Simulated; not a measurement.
# Run report: SnO2, geometry relaxation (part 1 of 3)

SnO2 (slab, 24 atoms in the cell), computed with DFT PBE, scalar-relativistic, plane waves, PAW, no spin polarisation.

The structure derives from an entry of the Crystallography Open Database. The input holds or restrains some coordinates. It belongs to a series of runs on one base structure; here: clean slab, lower planes held.

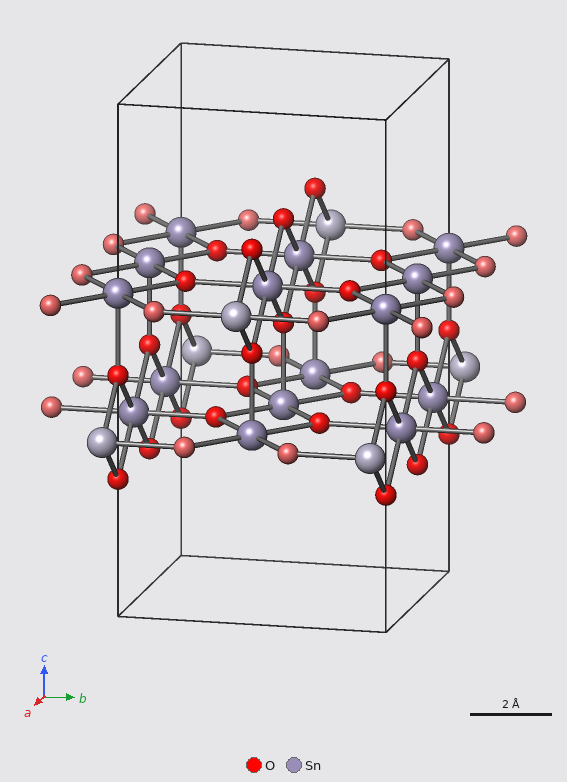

**Figure 1.** The structure as given in the input (ball-and-stick view of the cell of the calculation, with the vacuum cut short, seen slightly off an axis; neighbours outside the cell are drawn fainter). An atom can appear more than once, as a periodic image. Near neighbours in the periodic cell (some may lie outside the picture): O has 2 Sn at 2.09 Å; Sn has 5 O at 2.09 Å; Sn has 6 O at 2.09 Å; O has 3 Sn at 2.09 Å.

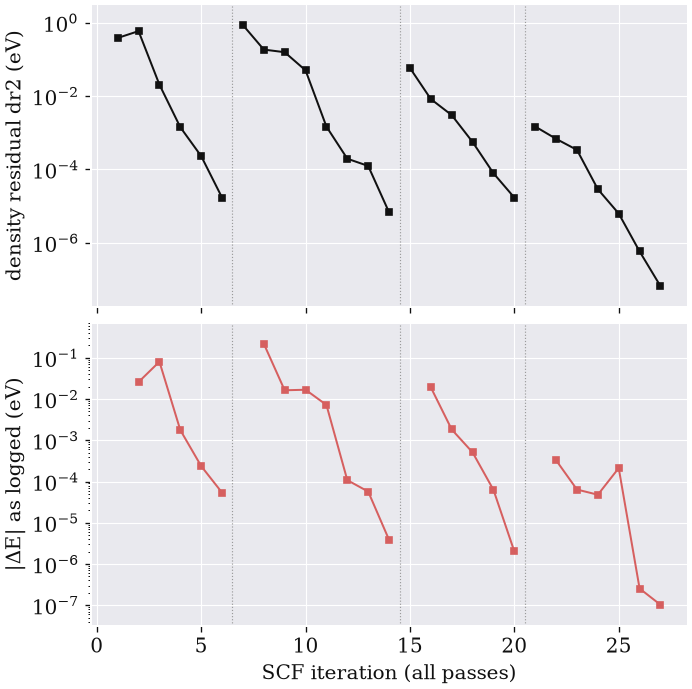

**Figure 2.** Convergence of the self-consistent field: density residual dr2 and size of the energy change against the SCF iteration. The dotted lines part the SCF passes of the relaxation: geometry steps, rejected trials and re-solves on a re-selected basis. The passes take 6, 8, 6 and 7 iterations.

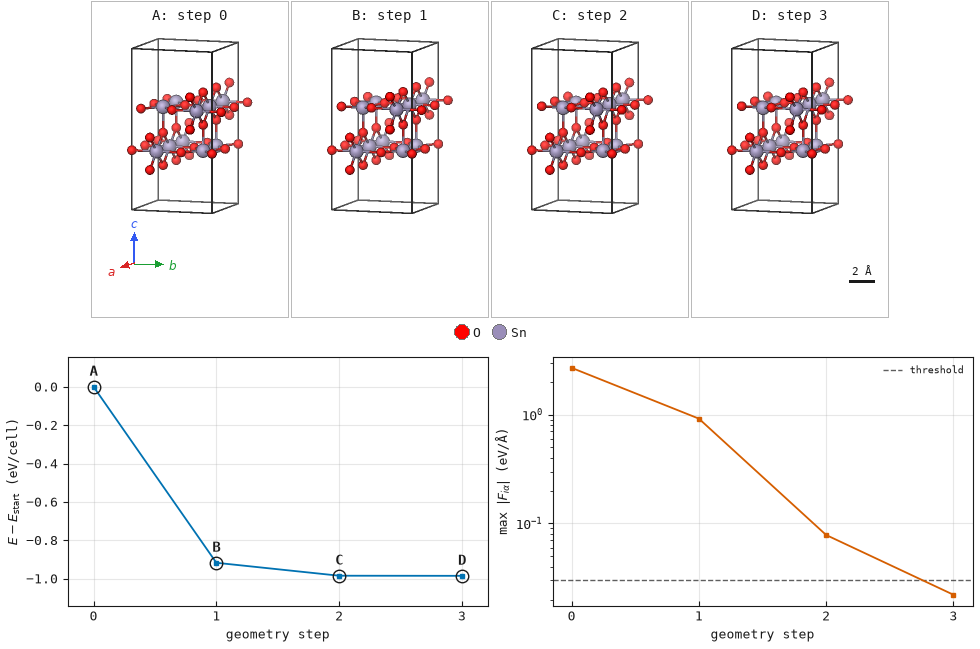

**Figure 3.** Frames of the restrained relaxation (ball-and-stick view of the cell of the calculation, with the vacuum cut short (origin shifted), with bonded neighbours outside it, seen slightly off an axis) above the curves, on which the letters mark them (the first geometry is step 0 here and step 1 in the log).

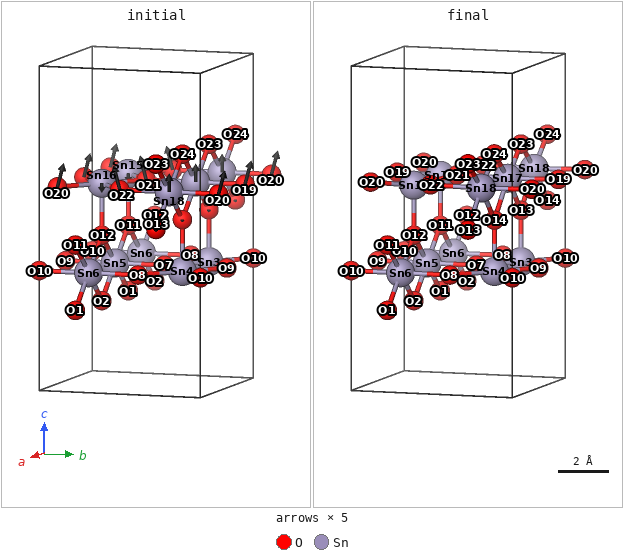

**Figure 4.** Before (left) and after (right) the restrained relaxation, at one scale (ball-and-stick view of the cell of the calculation, with the vacuum cut short (origin shifted), with bonded neighbours outside it, seen slightly off an axis). The black arrows give the displacements, magnified 5 times. Over 3 geometry steps the energy falls by 0.985 eV per cell of the calculation. The largest force component left free by the constraints goes from 2.7 to 0.022 eV/Å. The largest moves, 0.20 Å, are those of O19, O20, O21 and O22. Largest moves by element: O 0.20 Å, Sn 0.15 Å. The cell doesn't change. Distances before and after: O13–Sn17 2.089 → 2.202 Å, Sn17–O23 2.089 → 2.004 Å, O11–Sn15 2.093 → 2.016 Å, Sn17–O19 2.093 → 2.148 Å. Among the angles that change: O19–Sn15–O22 180.0° → 164.9°, O11–Sn15–O19 90.0° → 97.5°, O13–Sn18–O14 101.6° → 94.7°. (Atoms are counted from 1 in the order of the input.)

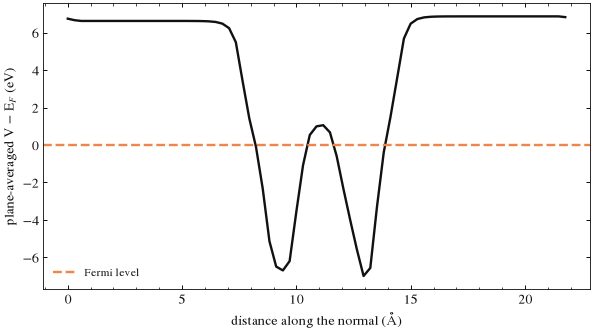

**Figure 5.** Plane average of the electrostatic potential energy of an electron across the cell, from the Fermi level. The vacuum level lies 6.87 eV above the Fermi level on the upper side and 6.62 eV on the lower.

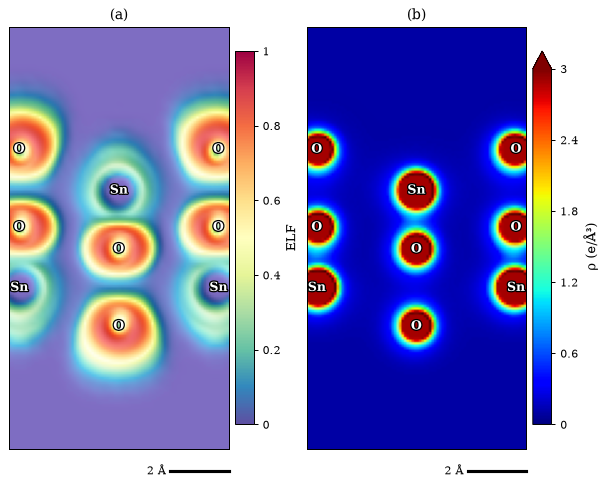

**Figure 6.** (a) ELF; (b) valence electron density on the (100) plane of the calculation cell, a cut from vacuum to vacuum. The section cuts through O and Sn sites. Sn–O (2.02 Å): ρ is about 0.73 e/Å³ halfway; the ELF is about 0.25 at the midpoint. Sn–O (2.07 Å): ρ is about 0.65 e/Å³ halfway; the ELF is about 0.25 at the midpoint. The density dies away to nearly zero in the vacuum. In a PAW calculation such maps are meaningful between the atoms, not at the nuclei.

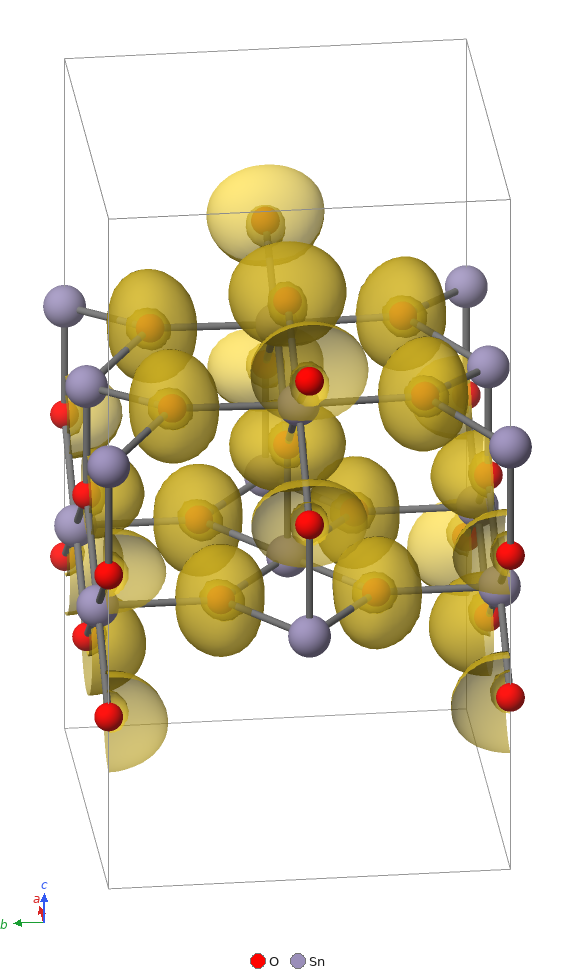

**Figure 7.** Isosurface of the ELF at 0.7 (yellow), seen at an oblique angle. Core shells and regions of very low density are left out. Sticks mark near contacts. Values along some short contacts: Sn–O (2.00 Å): the ELF is about 0.30 at the midpoint. Sn–O (2.07 Å): the ELF is about 0.25 at the midpoint.

The input that produced these results follows, with the program's output.

Input:
```yaml
crystal:
  lattice:
    - [6.4759818732, 0.0, 0.0]
    - [0.0, 6.8274058871, 0.0]
    - [0.0, 0.0, 22.0544740799]
  atoms:
    - { symbol: O, position: [0.0, 0.0, 0.3627381896] }
    - { symbol: O, position: [0.5, 0.0, 0.3627381896] }
    - { symbol: Sn, position: [0.0, 0.5, 0.4226074734] }
    - { symbol: Sn, position: [0.5, 0.5, 0.4226074734] }
    - { symbol: Sn, position: [0.25, 0.0, 0.4226074734] }
    - { symbol: Sn, position: [0.75, 0.0, 0.4226074734] }
    - { symbol: O, position: [0.25, 0.3066050869, 0.4226074734] }
    - { symbol: O, position: [0.75, 0.3066050869, 0.4226074734] }
    - { symbol: O, position: [0.25, 0.6933949131, 0.4226074734] }
    - { symbol: O, position: [0.75, 0.6933949131, 0.4226074734] }
    - { symbol: O, position: [0.0, 0.0, 0.4824767572] }
    - { symbol: O, position: [0.5, 0.0, 0.4824767572] }
    - { symbol: O, position: [0.0, 0.5, 0.5175232428] }
    - { symbol: O, position: [0.5, 0.5, 0.5175232428] }
    - { symbol: Sn, position: [0.0, 0.0, 0.5773925266] }
    - { symbol: Sn, position: [0.5, 0.0, 0.5773925266] }
    - { symbol: Sn, position: [0.25, 0.5, 0.5773925266] }
    - { symbol: Sn, position: [0.75, 0.5, 0.5773925266] }
    - { symbol: O, position: [0.25, 0.8066050869, 0.5773925266] }
    - { symbol: O, position: [0.75, 0.8066050869, 0.5773925266] }
    - { symbol: O, position: [0.25, 0.1933949131, 0.5773925266] }
    - { symbol: O, position: [0.75, 0.1933949131, 0.5773925266] }
    - { symbol: O, position: [0.0, 0.5, 0.6372618104] }
    - { symbol: O, position: [0.5, 0.5, 0.6372618104] }
basis:
  ecutwfc: 420
kpoints:
  mp_grid: { grid: [3, 2, 1] }
hamiltonian:
  xc: pbe
scf:
  occupations: { method: gaussian, width: 0.05 }
output:
  forces: true
  eigenvalues: true
  write_density: true
  write_potential: true
  elf: true
  volumetric_format: npy
relax:
  adjacent_minimum: "off"
  f_tol: 0.03
  max_steps: 70
  constraints: [{ sites: [0, 1, 2, 3, 4, 5, 6, 7, 8, 9, 10, 11] }]
efield:
  axis: 3
  dipole_correction: true
  ramp_width: 0.04
```

Launch command:
```bash
dft run input.yaml --threads 4 --pin off --max-ram 10240MiB --backend cpu --events-out ev --progress --plain --runs-dir out
```

The program's output:
```
Engine: dft, aarch64-unknown-linux-gnu
Pseudopotentials: kind: paw
Pseudopotential: O, paw, valence charge 6, recommended cutoff 420 eV (normal), O.paw
Pseudopotential: Sn, paw, valence charge 14, recommended cutoff 420 eV (normal), Sn.paw
Functional definition: PBE
  parameter kappa = 0.804
  parameter beta = 0.06672455060314922
  exchange = pbe_x(kappa = kappa, mu = beta*pi^2/3)
  correlation = pbe_c(beta = beta)
Crystal: 24 atoms, lattice volume = 975.120 Å³
Basis set: ecut = 420 eV, 19111 PW (Γ), exchange–correlation on 90×96×300 points (8 copies of the dense FFT grid, shifted against one another)
Bands: 128, of which v1, the nominal top of the filled ones, is band 104 counted from 1 (103 counted from 0)
Symmetry: 8 space group operations
k-points: 4 of 6
Non-local potential: O, projectors of the file, l = 0: 2, l = 1: 2, l = 2: 1
Non-local potential: Sn, projectors of the file, l = 0: 2, l = 1: 2, l = 2: 2, l = 3: 2
PAW form: soft (Blöchl's): semilocal exchange-correlation on the pseudo side does not see the compensation charge
PAW one-centre angular grid: O, 110 points (default); XC on 64 Gauss nodes
PAW one-centre angular grid: Sn, 590 points (default); XC on 64 Gauss nodes
Initial density: superposition of atomic densities (neutral atoms: chi_scale 0, normalization atom), corrected by the library's trained network
Initial wavefunctions: pseudopotential atomic-orbital guess
Functional: x = pbe(κ = 0.804, μ = 0.2195149727645171), c = pbe(β = 0.06672455060314922)
SCF iter   1: F=—  HF=-57264.572235 eV  |F-HF|=—  |Δ(HF+E_count)|=         —  Δρ=4.88e-3  dr2=3.81e-1  ethr=1.77e-3  p=0.000 e·Å  D=1.53e-13 V/Å  ΔV_dip=-0.00 eV  dr2_dipole=1.26e-8  V_vac-E_F(+/−)=6.60/6.60 eV  ⟨swp⟩=7.5  Hψ=2236  notcnv=0  defer=35
efield: sawtooth ramp at fractional position 0.9800 (placed from the atoms, in the widest stretch of the axis that holds none; the zero of the levels goes with the place), width 0.0400; the density the first Hamiltonian is built on has a dipole p = 0.000 e·Å; the dipole correction subtracts the counter field D = 1.53e-13 V/Å, which shifts the + side's vacuum level by -0.00 eV against the − side's; the planar-averaged density in the ramp window peaks in size at 6.3e-7 e/Å³
preconditioner: auto → Resta (q_TF=auto, 2.109 Å⁻¹)  ε∞=1.9  [insulator: Δε(μ)=0.468 eV  Ē_g=17.845 eV  σ=0.050 eV  W_gap=1.00  n_scr=146 (ndim 8)  ℏωp=17.1 eV  f_vac=0.651  D(μ)=0.00/eV (n_scr^D=0)  ε∞_Penn≈1.9  vacuum switching on, ρ_ref=2.3e-2 e/Å³]
SCF iter   2: F=—  HF=-57264.598037 eV  |F-HF|=—  |Δ(HF+E_count)|=   2.58e-2  Δρ=7.07e-3  dr2=5.86e-1  ethr=1.83e-4  p=0.000 e·Å  D=1.87e-5 V/Å  ΔV_dip=-0.00 eV  dr2_dipole=1.25e-7  V_vac-E_F(+/−)=6.55/6.56 eV  ⟨swp⟩=3.0  Hψ=837  notcnv=0  defer=76
preconditioner: auto → LDOS  [insulator: Δε(μ)=0.165 eV  Ē_g=17.901 eV  σ=0.050 eV  W_gap=0.98  n_scr=146 (ndim 8)  ℏωp=17.1 eV  f_vac=0.652  D(μ)=0.80/eV (n_scr^D=2)  ε∞_Penn≈1.9  β→1.0]
SCF iter   3: F=—  HF=-57264.517680 eV  |F-HF|=—  |Δ(HF+E_count)|=   8.04e-2  Δρ=1.55e-3  dr2=2.04e-2  ethr=1.83e-4  p=0.000 e·Å  D=8.85e-6 V/Å  ΔV_dip=-0.00 eV  dr2_dipole=2.09e-8  V_vac-E_F(+/−)=6.64/6.64 eV  ⟨swp⟩=2.0  Hψ=660  notcnv=0  defer=76
SCF iter   4: F=—  HF=-57264.515912 eV  |F-HF|=—  |Δ(HF+E_count)|=   1.77e-3  Δρ=3.54e-4  dr2=1.41e-3  ethr=9.79e-6  p=0.000 e·Å  D=9.80e-6 V/Å  ΔV_dip=-0.00 eV  dr2_dipole=1.06e-8  V_vac-E_F(+/−)=6.67/6.67 eV  ⟨swp⟩=2.5  Hψ=877  notcnv=0  defer=76
SCF iter   5: F=—  HF=-57264.515674 eV  |F-HF|=—  |Δ(HF+E_count)|=   2.37e-4  Δρ=1.57e-4  dr2=2.30e-4  ethr=6.76e-7  p=0.000 e·Å  D=7.06e-6 V/Å  ΔV_dip=-0.00 eV  dr2_dipole=6.35e-9  V_vac-E_F(+/−)=6.67/6.67 eV  ⟨swp⟩=2.2  Hψ=840  notcnv=0  defer=76
SCF iter   6: F=-57264.515737 eV  HF=-57264.515728 eV  |F-HF|=8.34e-6  |Δ(HF+E_count)|=   5.38e-5  Δρ=4.96e-5  dr2=1.70e-5  ethr=1.08e-8  p=0.000 e·Å  D=5.54e-6 V/Å  ΔV_dip=-0.00 eV  dr2_dipole=4.59e-9  V_vac-E_F(+/−)=6.67/6.68 eV  ⟨swp⟩=26.2  Hψ=6351  notcnv=0
SCF 1 converged in 6 iterations: F = -57264.515737 eV  dr2 = 1.70e-5
  greatest PAW one-centre occupation: 0.996 electrons in one spin orbital (limit 2), on the Sn atom at site 5 (counted from 0), in its partial waves of l = 2
relax step   1: F+E_penalty+E_count = -57264.51573661 eV  Δ(F+E_penalty+E_count) = +0.000e0 eV  max|allowed force component| = 2.686e0 eV/Å  Δτ_max = 0.0000 Å  (6 SCF iters, dr2 threshold 2.25e-5 eV, accepted)
Initial density: handed on by an earlier stage of this run
Initial wavefunctions: those handed on with the density
iter 1 solved again at ethr=4.09e-4 eV; its pass at ethr=3.10e-3 eV (dr2=8.52e-1 eV) is discarded
```

A run of the PBE relaxation behind this (24 atoms in its input) took 88 s on 4 threads of Arm Neoverse V1, with a peak memory of 2 GiB. The host was shared with other jobs. The program was a development build.
